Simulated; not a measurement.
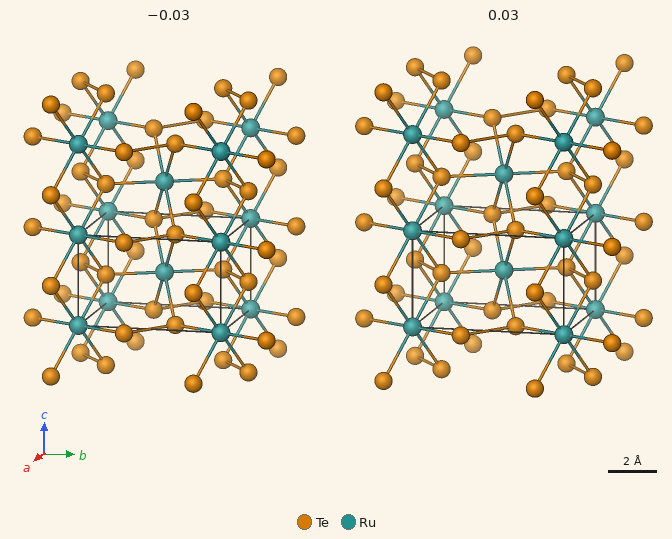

Solid Te2Ru (set up in Pnnm), under equal strain along all axes (cell held, atoms relaxed), with energies (extrapolated to zero smearing) counted from the relaxed crystal, which is the row at zero. The picture shows the first and the last member. The picture is a ball-and-stick view of the cell of the calculation, repeated 1 × 1 × 2 with one cell outlined, seen slightly off an axis.

Computed with an electronic-structure code: DFT LDA, scalar-relativistic, plane waves, PAW. Set-up: plane-wave cutoff 420 eV; k-point mesh 8 × 6 × 10; occupations gaussian; smearing width 0.02 eV; no spin polarisation; atoms relaxed in a fixed cell; force threshold 0.008 eV/Å.

| strain | energy (meV/atom) | a (Å) | b (Å) | c (Å) | band gap (eV) |
| --- | --- | --- | --- | --- | --- |
| −0.03 | 81.70 | 5.078 | 6.157 | 3.873 | 0.40 |
| −0.015 | ? | ? | ? | ? | ? |
| 0.0 | 0.00 | 5.235 | 6.347 | 3.992 | 0.29 |
| 0.015 | 17.17 | 5.313 | 6.442 | 4.052 | 0.25 |
| 0.03 | 64.63 | 5.392 | 6.538 | 4.112 | 0.21 |

Fill in the missing row.

A parabola through three neighbouring rows (−0.03, 0.0, 0.015) gives, with Lagrange weights, (0.3333)(81.70) + (1.0000)(0.00) + (−0.3333)(17.17) = 21.51 meV/atom. The calculation gives 19.19 meV/atom (a = 5.156 Å, b = 6.252 Å, c = 3.933 Å). The estimate is 2.32 meV/atom too high. For the gap a parabola through the rows −0.03, 0.0, 0.015 gives 0.34 eV, and the calculation 0.34 eV (semilocal gaps, lower than measured ones as a rule). From the first member to the last: Te–Te 2.776 → 2.993 Å, Ru–Te 2.513 → 2.681 Å, Ru–Te 2.541 → 2.683 Å.

The whole series:

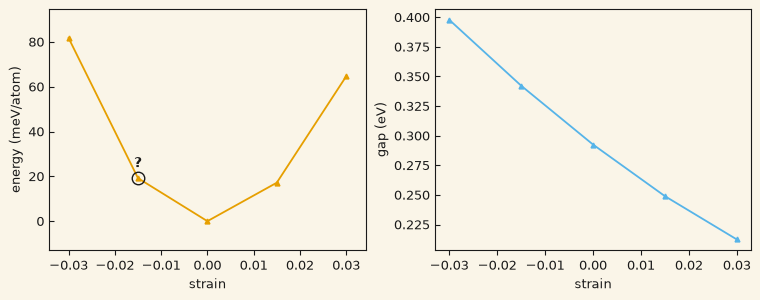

Whether another phase lies lower wasn't checked.

Wall times with 6 atoms in the input, where recorded: LDA single point, 57 s on one thread of Arm Neoverse V1; LDA relaxation (4 runs), 4.8 to 5.1 min each on one thread of Arm Neoverse N1. Launch command: `dft run input.yaml --threads 1 --pin off --max-ram 2560MiB --backend cpu --events-out ev --progress --plain --runs-dir out`. This isn't a like-for-like benchmark. The hosts were shared, so the times are rough. The program was a development build.
